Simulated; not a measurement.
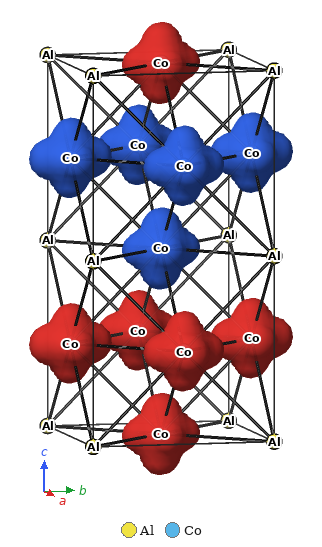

Figure. AlCo3. Isosurfaces of the magnetisation density (up minus down) at +0.3 (red) and −0.3 e/Å³ (blue), seen slightly off an axis. Sticks mark near contacts.

Space group Pm-3m (the run itself found P4mm); a cell that goes back to a database of computed crystals (as listed there, or changed since), not necessarily the ambient phase; not relaxed (largest force 0.7 eV/Å); spin-polarised.

Method: DFT r2SCAN, scalar-relativistic, plane waves, PAW.

```xyz
8
Lattice="3.5749 0.0000 0.0000 0.0000 3.5749 0.0000 0.0000 0.0000 7.1499" Properties=species:S:1:pos:R:3 pbc="T T T"
Al    0.0000    0.0000    0.0000
Co    1.7875    1.7875    0.0000
Co    1.7875    0.0000    1.7875
Co    0.0000    1.7875    1.7875
Al    0.0000    0.0000    3.5749
Co    1.7875    1.7875    3.5749
Co    1.7875    0.0000    5.3624
Co    0.0000    1.7875    5.3624
```

### Describe the spin distribution.

The largest spin moments sit on Co: +1.6 μB (×3) and −1.6 μB (×3) in one cell of 8 atoms: antiferromagnetic in this solution, which needn't be the ground state, with some nearest magnetic neighbours parallel and some opposed. The cell of the calculation (8 atoms) carries 0.0 μB of net spin moment.

Cost: a run of the r2SCAN single point behind this (8 atoms in its input) needed 13 min on one thread of Intel Xeon at 2.5 GHz (Skylake/Cascade Lake), with a peak memory of 1.3 GiB. The command was `dft run input.yaml --threads 1 --pin off --max-ram 2560MiB --backend cpu --events-out ev --progress --plain --runs-dir out`. The host was shared, and the program was a development build.
